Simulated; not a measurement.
CNO: several calculations on one system

## 1. Relaxation

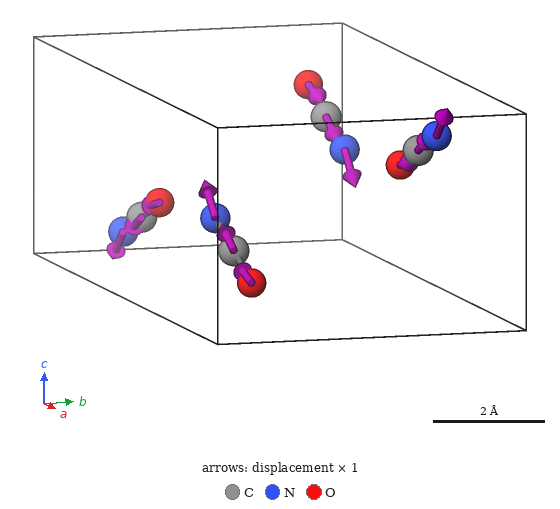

This is a relaxation of solid CNO (set up in Pnma). The starting structure is drawn; purple arrows show the displacements (the part carried along by the change of the cell is left out), at their true length.

A ball-and-stick model of the cell of the calculation, seen slightly off an axis.

All numbers below come from DFT PBE+D3(BJ), scalar-relativistic, plane waves, PAW.

The input:
```yaml
crystal:
  lattice:
    - [11.512933, 0.0, 0.0]
    - [0.0, 5.813432, 0.0]
    - [0.0, 0.0, 3.949227]
  atoms:
    - { symbol: C, position: [0.831474, 0.75, 0.777444] }
    - { symbol: C, position: [0.331474, 0.75, 0.722556] }
    - { symbol: C, position: [0.168526, 0.25, 0.222556] }
    - { symbol: C, position: [0.668526, 0.25, 0.277444] }
    - { symbol: "N", position: [0.931783, 0.75, 0.886096], spin: 0.29 }
    - { symbol: "N", position: [0.431783, 0.75, 0.613904], spin: 0.29 }
    - { symbol: "N", position: [0.068217, 0.25, 0.113904], spin: 0.29 }
    - { symbol: "N", position: [0.568217, 0.25, 0.386096], spin: 0.29 }
    - { symbol: O, position: [0.734659, 0.75, 0.669421], spin: 0.18 }
    - { symbol: O, position: [0.234659, 0.75, 0.830579], spin: 0.18 }
    - { symbol: O, position: [0.265341, 0.25, 0.330579], spin: 0.18 }
    - { symbol: O, position: [0.765341, 0.25, 0.169421], spin: 0.18 }
basis:
  ecutwfc: 420
kpoints:
  mp_grid: { grid: [4, 6, 10] }
hamiltonian:
  xc: pbe
  dispersion: d3bj
scf:
  occupations: { method: gaussian, width: 0.1 }
output:
  forces: true
  stress: true
  eigenvalues: true
  populations: true
  write_density: true
  write_potential: true
  elf: true
  volumetric_format: npy
magnetization:
  spin_polarized: true
relax:
  adjacent_minimum: "off"
  f_tol: 0.005
  max_steps: 80
  cell: { stress_tol: 0.05 }
```

Command:
```bash
dft run input.yaml --threads 4 --pin off --max-ram 2560MiB --backend cpu --events-out ev --progress --plain --runs-dir out
```

### What happened in the run?

Over 26 accepted moves (32 points after the start) the energy falls by 262 meV per atom. Largest force component left free by the constraints: 0.35 eV/Å at the start, 0.0038 eV/Å at the end. Pressure: −0.95 GPa at the start and 0.00 GPa at the end. The line search rejected the trial steps at points 9, 12 of the run, counted from 0. At 4 points the geometry stayed and the basis and grid were re-selected for the new cell (energy shift of 3.9 meV per atom at most each time). The largest moves relative to the cell, 0.92 Å, are those of N5, N6, N7 and N8. N7 goes along [−1 0 −3]. By element the largest moves are N 0.92 Å, O 0.88 Å, C 0.84 Å. Cell: a 11.513 → 11.414 Å (−0.9 %), b 5.813 → 4.081 Å (−29.8 %), c 3.949 → 3.771 Å (−4.5 %). Volume −33.6 %. Some distances before and after: C1–O9 1.193 → 1.165 Å, C1–N5 1.232 → 1.254 Å. The space group stays Pnma (No. 62). The run took 12 min on 4 threads of Intel(R) Xeon(R) Processor @ 2.30GHz, on a shared host, peak memory 1.5 GiB.

## 2. Dynamics

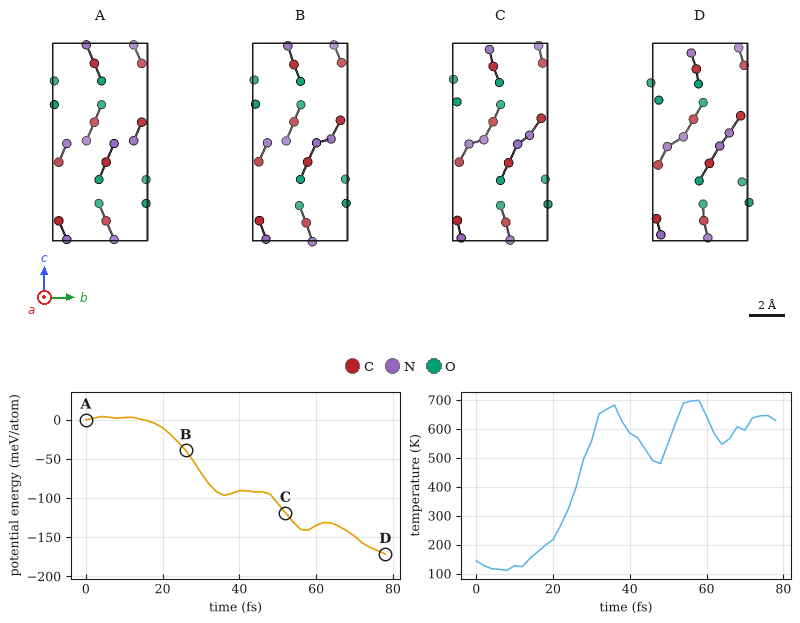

Molecular dynamics of a 24-atom cell of CNO (set up in Pnma), 78 fs long. Frames (A at 0 fs, B at 26 fs, C at 52 fs, D at 78 fs) and the history of the run. Style: ball-and-stick. Shown: the simulation cell, along the a axis.

Method: DFT PBE+D3(BJ), scalar-relativistic, plane waves, PAW. Set-up: plane-wave cutoff 420 eV; k-point mesh 4 × 4 × 2; Fermi-Dirac smearing 0.05 eV; Langevin thermostat (NVT); set temperature 150 K; time step 2 fs; friction 0.02 per fs.

Input
```yaml
crystal:
  lattice:
    - [0.0, -4.0699404974, -3.7421379604]
    - [0.0, 4.0699404974, -3.7421379604]
    - [11.5006060762, 0.0, 0.0]
  atoms:
    - { symbol: C, position: [0.6882271552, 0.4382271552, 0.898700527] }
    - { symbol: C, position: [0.1882271552, 0.9382271552, 0.898700527] }
    - { symbol: C, position: [0.8117728448, 0.5617728448, 0.398700527] }
    - { symbol: C, position: [0.3117728448, 0.0617728448, 0.398700527] }
    - { symbol: C, position: [0.3117728448, 0.5617728448, 0.101299473] }
    - { symbol: C, position: [0.8117728448, 0.0617728448, 0.101299473] }
    - { symbol: C, position: [0.1882271552, 0.4382271552, 0.601299473] }
    - { symbol: C, position: [0.6882271552, 0.9382271552, 0.601299473] }
    - { symbol: "N", position: [0.1035311864, 0.8535311864, 0.9928508966] }
    - { symbol: "N", position: [0.6035311864, 0.3535311864, 0.9928508966] }
    - { symbol: "N", position: [0.8964688136, 0.6464688136, 0.4928508966] }
    - { symbol: "N", position: [0.3964688136, 0.1464688136, 0.4928508966] }
    - { symbol: "N", position: [0.8964688136, 0.1464688136, 0.0071491034] }
    - { symbol: "N", position: [0.3964688136, 0.6464688136, 0.0071491034] }
    - { symbol: "N", position: [0.1035311864, 0.3535311864, 0.5071491034] }
    - { symbol: "N", position: [0.6035311864, 0.8535311864, 0.5071491034] }
    - { symbol: O, position: [0.7642280073, 0.5142280073, 0.8103514982] }
    - { symbol: O, position: [0.2642280073, 0.0142280073, 0.8103514982] }
    - { symbol: O, position: [0.7357719927, 0.4857719927, 0.3103514982] }
    - { symbol: O, position: [0.2357719927, 0.9857719927, 0.3103514982] }
    - { symbol: O, position: [0.2357719927, 0.4857719927, 0.1896485018] }
    - { symbol: O, position: [0.7357719927, 0.9857719927, 0.1896485018] }
    - { symbol: O, position: [0.2642280073, 0.5142280073, 0.6896485018] }
    - { symbol: O, position: [0.7642280073, 0.0142280073, 0.6896485018] }
basis:
  ecutwfc: 420
kpoints:
  mp_grid: { grid: [4, 4, 2], shift: [0.5, 0.5, 0.5] }
hamiltonian:
  xc: pbe
  dispersion: d3bj
scf:
  occupations: { method: fermi_dirac, width: 0.05 }
  lower_state_search: "off"
  convergence: { dr2_threshold: 1.0e-07 }
output:
  forces: true
  stress: true
md:
  timestep: 2.0
  n_steps: 39
  ensemble: nvt_langevin
  temperature: 150.0
  initial_velocities: maxwell_boltzmann
  seed: 14771
  friction: 0.02
```

Run as
```bash
dft run input.yaml --threads 4 --pin off --max-ram 2560MiB --backend cpu --events-out ev --progress --plain --runs-dir out
```

Question: What do the frames and curves show?

Answer: Over the second half the temperature averages 601 K (spread ±61 K). That is above the set 150 K, because the structure releases potential energy faster than the thermostat removes it. The potential energy still changes at the end, so equilibrium isn't shown. The potential energy in the second half lies on average 129 meV per atom below the first frame. The mean pressure there is 2.9 GPa. In the second half of the run the atoms are, in the root-mean-square, this far from where they began (common drift taken out): N 0.41 Å, O 0.26 Å, C 0.19 Å. The heavy atoms stay within a fraction of a molecule's size of their starting places; so short a run doesn't tell a liquid from a solid. Bond changes: 4 N–N bonds form between 30 fs and 40 fs.

Cost: 3.9 min on 4 threads of Intel(R) Xeon(R) Processor @ 2.30GHz, on a shared host, peak memory 1.3 GiB.

## 3. Dynamics

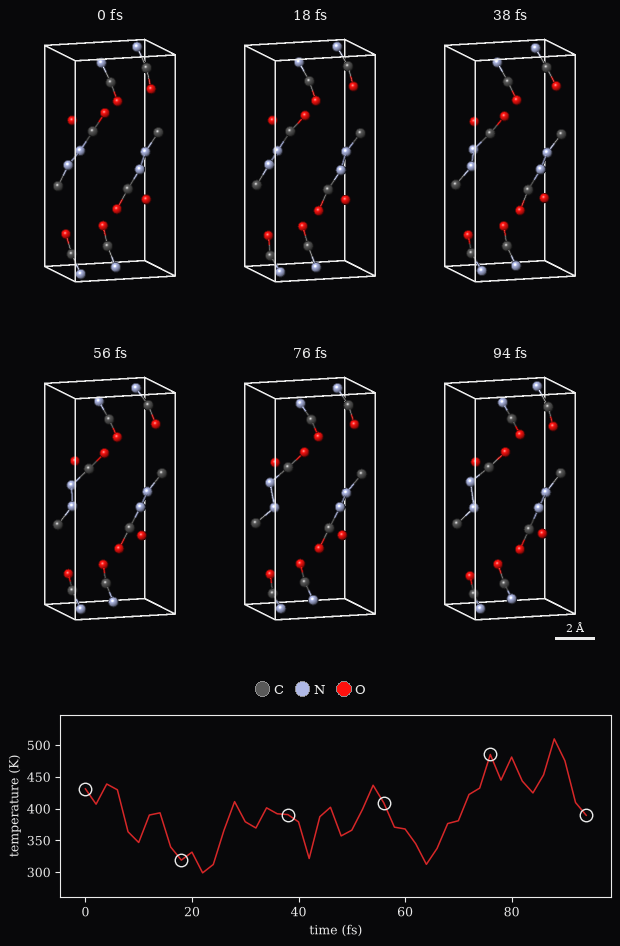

A Born-Oppenheimer molecular dynamics run of a 24-atom cell of CNO, 94 fs long. It starts from the last geometry of an earlier run, with fresh velocities. Frames and the history of the run. Style: ball-and-stick. Shown: the simulation cell, slightly off an axis.

Level of theory: DFT PBE+D3(BJ), scalar-relativistic, plane waves, PAW. Set-up: plane-wave cutoff 420 eV; k-point mesh 4 × 4 × 2; Fermi-Dirac smearing 0.05 eV; Langevin thermostat (NVT); set temperature 450 K; time step 2 fs; friction 0.02 per fs.

What happens in this trajectory?

Answer. In the second half of the run the atoms are, in the root-mean-square, this far from where they began (common drift taken out): N 0.37 Å, O 0.23 Å, C 0.19 Å. The heavy atoms stay within a fraction of a molecule's size of their starting places; so short a run doesn't tell a liquid from a solid. The mean temperature in the second half is 410 K (standard deviation 50 K). The potential energy still changes at the end, so equilibrium isn't shown. The potential energy in the second half lies on average 1.5 meV per atom below the first frame. The mean pressure there is 2.7 GPa.

The run took 4.6 min on 4 threads of Intel(R) Xeon(R) Processor @ 2.30GHz, on a shared host, peak memory 1.3 GiB.
